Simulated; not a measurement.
The coordinates of a crystal:

```
CELL_PARAMETERS angstrom
4.40144 0.00000 0.00000
0.00000 4.40144 0.00000
0.00000 0.00000 4.40144
ATOMIC_POSITIONS crystal
Al 0.50000 0.50000 0.00000
Al 0.50000 0.00000 0.50000
Al 0.00000 0.50000 0.50000
Ga 0.00000 0.00000 0.00000
N 0.74416 0.74416 0.25584
N 0.74416 0.25584 0.74416
N 0.25584 0.74416 0.74416
N 0.25584 0.25584 0.25584
```

Work out the structure from the coordinates.

Answer. The formula is Al$_{3}$GaN$_{4}$. The lattice is primitive cubic and the space group P-43m (No. 215). Cell content: 3 Al, 1 Ga, 4 N, that is 1 formula unit. The polyhedra are AlN4 tetrahedra and GaN4 tetrahedra; they share corners. Al is linked to four N in a tetrahedral arrangement at 1.89 Å. Each Ga has four N in a tetrahedral arrangement at 1.95 Å. The neighbours of N are three Al and one Ga in a tetrahedral arrangement (1.89 Å to Al, 1.95 Å to Ga). The bonds build a three-dimensional framework.

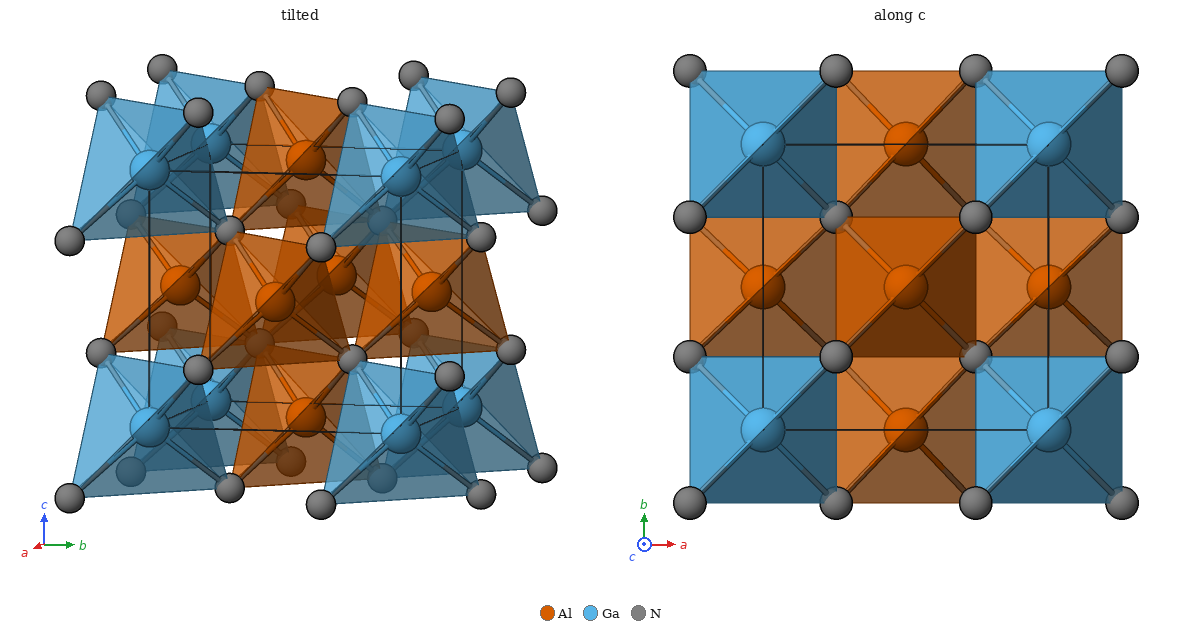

The image is a polyhedral drawing of a crystal, viewed slightly off an axis and along the c axis. The frame is the conventional unit cell; atoms at its boundary are shown with their periodic copies. A few atoms beyond the faces are included. Colours: aluminium orange, gallium blue, nitrogen grey.

The model was built from a structure listed in the Materials Project. Earlier steps of the study may have refined or changed the cell and positions. It went into a calculation with the program.

At this level of theory the cell isn't at rest (compressed, at 5 GPa), so its distances can differ from those at equilibrium, the more so the softer the solid.

Timing: the PBE single point behind this (16 atoms in its input) took 2.4 s of wall time on 4 threads of Arm Neoverse N1, with a peak memory of 0.49 GiB. The command was `dft run input.yaml --threads 4 --pin off --max-ram 5120MiB --backend cpu --events-out ev --progress --plain --runs-dir out`. The host was shared, and the program was a development build.
